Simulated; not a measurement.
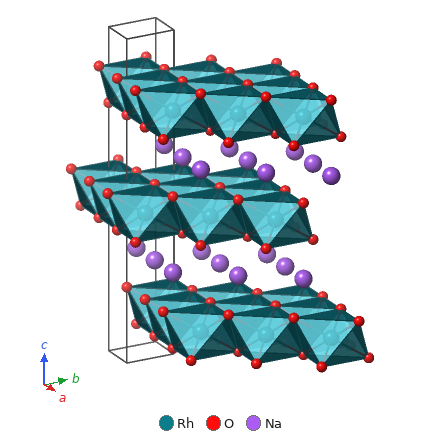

Polyhedra are drawn about Rh (bonds: O–Rh below 2.3 Å); other atoms are plain spheres.

NaRhO2 (space group R-3m, No. 166). Coordinates: the input geometry of an electronic-structure calculation (not necessarily at equilibrium).

Sharing among the drawn polyhedra:

```tsv
site	polyhedron	corner-sharing neighbours	edge-sharing	face-sharing	bond (Å)
Rh	RhO6 octahedron	0	6	0	2.07
```

They form layers of edge-sharing octahedra parallel to (001). Their corner atoms also have Na as close neighbours (those links are not drawn).

The calculation behind this (4 atoms in its input) took 53 s of wall time on one thread of Intel Xeon Platinum 8488C (Sapphire Rapids). The host was shared, and the program was a development build.
